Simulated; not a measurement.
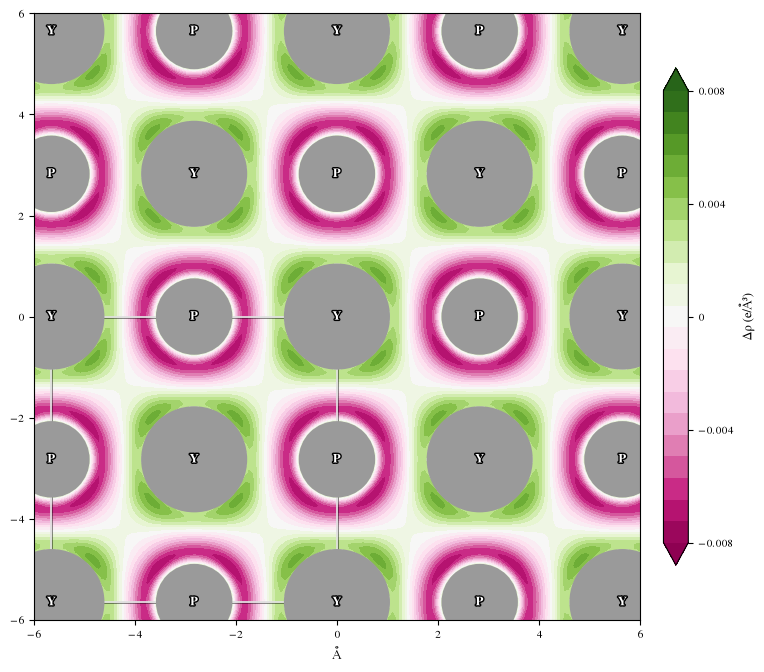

YP: difference of two self-consistent densities at the same geometry, ρ(LDA) − ρ(PBE), on the (100) plane of the conventional cell. Grey discs cover the cores, where the PAW densities can't be compared. Cores are masked to 1.0 Å (Y) and 0.8 Å (P).

Space group Fm-3m.

Both runs: unnamed code, scalar-relativistic, plane waves and PAW, same cutoff, k-points and PAW files (made with PBE).

**What differs between the two levels of theory?**

Against PBE, and outside the masked cores, the largest gain, 0.005 e/Å³, lies 1.2 Å from an yttrium nucleus, and the largest loss, 0.007 e/Å³, lies 1.0 Å from a phosphorus nucleus.
Bader charges are Y +1.76 and P −1.76 e with PBE and Y +1.69 and P −1.69 e with LDA.
At this volume the pressure is 1 GPa with PBE and −4 GPa with LDA.

Run times: 8.1 s (LDA) and 8.5 s (base cell), on 1 thread of Arm Neoverse V2, with other jobs on the host.
